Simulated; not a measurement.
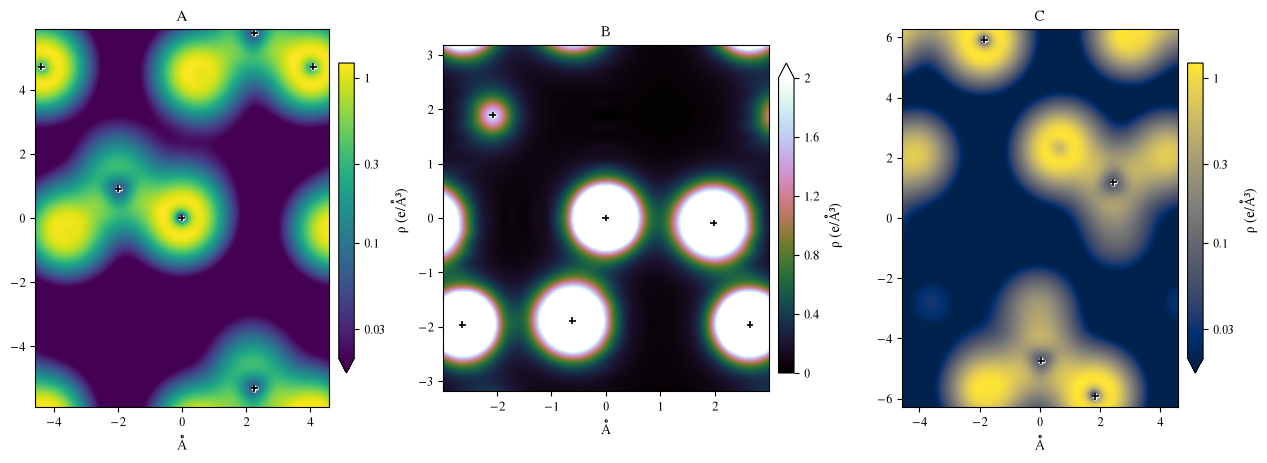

The valence electron density of 3 systems, each on a plane through atoms (crosses mark nuclei in the plane).

Computed with DFT PBE, scalar-relativistic, plane waves, PAW.

System 1: SiS2, the (111) plane of the conventional cell. Space group Ibam; a cell that goes back to a database of computed crystals (as listed there, or changed since), not necessarily the ambient phase.

System 2: Zn6HO6 (cell with a defect), the (010) plane of the calculation cell. Spin-polarised.

```xyz
13
Lattice="0.0000 0.0000 5.2932 -4.9191 -2.8400 0.0000 4.9191 -2.8400 0.0000" Properties=species:S:1:pos:R:3 pbc="T T T"
Zn    0.0019   -1.8878    2.6843
Zn   -1.6384   -4.7267    2.6845
Zn    1.6423   -4.7266    2.6845
Zn    3.3407   -3.7458    0.0431
Zn   -3.3371   -3.7458    0.0430
Zn    0.0019   -3.8493    0.0427
O     0.0019   -1.9789    4.6702
O    -1.7174   -4.6809    4.6705
O     1.7211   -4.6810    4.6704
O     3.2750   -3.7839    2.0638
O    -3.2711   -3.7840    2.0638
O     0.0019   -3.7730    2.0634
H     0.0019   -5.6732    0.6028
```

System 3: LiSi8S16 (cell with a defect), the (010) plane of the calculation cell. The program warned that a starting moment wasn't kept; spin-polarised, but the moments vanished.

```
Si S Li
1.0
    -6.36941    0.00000    5.59267
     6.36941    0.00000    5.59267
     0.00000   11.08759    0.00000
Si S Li
8 16 1
Cartesian
  0.0468 0.3274 4.2176
  -3.1477 5.1950 6.9982
  -0.1007 0.3052 9.7995
  3.2902 5.2550 6.9733
  -0.0615 0.3096 1.4447
  -3.1405 5.2046 4.1606
  -0.0057 0.3262 7.0331
  3.2891 5.2523 4.1847
  2.0319 4.1312 2.8352
  -1.3734 10.4986 5.6032
  2.0429 4.1258 8.3282
  5.0036 10.3995 5.6278
  -5.2141 1.4411 5.5777
  -1.8848 6.3184 2.8188
  1.3511 1.2581 5.6521
  -1.8801 6.3017 8.3356
  -4.2279 6.3989 5.5798
  -1.0484 1.6368 2.8961
  2.1973 6.4735 5.5789
  -1.0871 1.6029 8.3788
  1.0263 10.1155 2.8157
  -2.0640 3.9268 5.5735
  0.9504 10.0964 8.4360
  4.4173 4.0690 5.5810
  -2.8023 1.4945 5.2278
```

### Which map belongs to which system?

Panel A is system 3, LiSi8S16: the plane holds Si and S. Si–S (2.14 Å): ρ at the midpoint is about 0.82 e/Å³. Panel B is system 2, Zn6HO6: the plane holds Zn, O and H. Zn–O (1.99 Å): ρ is about 0.57 e/Å³ halfway. Panel C is system 1, SiS2: the plane holds Si and S. Si–S (2.15 Å): the density is about 0.81 e/Å³ at the midpoint.

Wall-clock times: PBE cell relaxation (6 atoms), 42 s; PBE relaxation (2 runs, 13 to 25 atoms), 68 s to 5.3 min each. They ran on 4 threads of Arm Neoverse V1 or Arm Neoverse V2. Launch command: `dft run input.yaml --threads 4 --pin off --max-ram 8192MiB --backend cpu --events-out ev --progress --plain --runs-dir out`. The times give a sense of scale, and aren't a controlled comparison. The hosts were shared with other jobs. The program was a development build.
